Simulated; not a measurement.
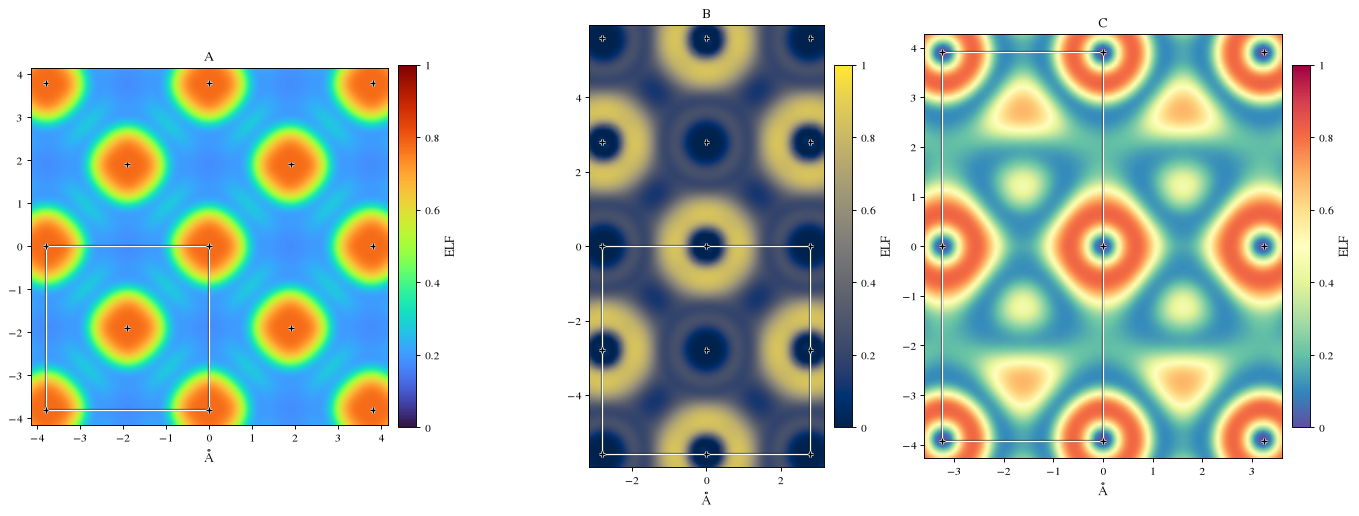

The ELF of 3 systems, each on a plane through atoms (crosses mark nuclei in the plane).

Computed with an electronic-structure code, DFT, PBEsol, PAW with the program's default frozen-core files, scalar-relativistic.

System 1: InP, the (001) plane of the conventional cell. Space group Fm-3m; computed pressure about −5 GPa in this cell.

```
In P
1.0
     5.59344    0.00000    0.00000
     0.00000    5.59344    0.00000
     0.00000    0.00000    5.59344
In P
4 4
Direct
  0.00000 0.00000 0.00000
  0.50000 0.50000 0.00000
  0.50000 0.00000 0.50000
  0.00000 0.50000 0.50000
  0.50000 0.00000 0.00000
  0.00000 0.50000 0.00000
  0.00000 0.00000 0.50000
  0.50000 0.50000 0.50000
```

System 2: ZrN, the (010) plane of the conventional cell. Space group R-3m; changed on purpose from its base cell (equal xy, yz and zx shear strains of -1 %, PAW files); computed pressure about −3 GPa in this cell; computed without spin polarisation.

```
Zr N
1.0
     2.29565    0.00000   -2.29565
    -2.29565    2.29565    0.00000
     4.52278    4.52278    4.52278
Zr N
3 3
Direct
  0.00000 0.00000 0.00000
  0.66667 0.33333 0.33333
  0.33333 0.66667 0.66667
  0.33333 0.66667 0.16667
  0.00000 0.00000 0.50000
  0.66667 0.33333 0.83333
```

System 3: Rh, the (001) plane of the conventional cell. Space group Fm-3m; computed pressure about −5 GPa in this cell; computed without spin polarisation.

```
CELL_PARAMETERS angstrom
3.80310 0.00000 0.00000
0.00000 3.80310 0.00000
0.00000 0.00000 3.80310
ATOMIC_POSITIONS crystal
Rh 0.00000 0.00000 0.00000
Rh 0.50000 0.50000 0.00000
Rh 0.50000 0.00000 0.50000
Rh 0.00000 0.50000 0.50000
```

Question: Which map belongs to which system?

Answer: Panel A is system 3, Rh: the plane holds Rh. Rh–Rh (2.69 Å): the ELF is about 0.25 at the midpoint; no shared electron pair shows on this line. Panel B is system 1, InP: the plane holds In and P. In–P (2.80 Å): the ELF peaks at about 0.85 in the valence shell of P, 0.9 Å from its nucleus, and drops to about 0.20 between the two atoms. Panel C is system 2, ZrN: the plane holds Zr and N.

Run times: 3 timed runs behind this took 4.7 to 6.7 s of wall time each, on one thread of Arm Neoverse V1. Launch command: `dft run input.yaml --threads 1 --pin off --max-ram 3072MiB --backend cpu --events-out ev --progress --plain --runs-dir out`. The hosts were shared, and the program was a development build.
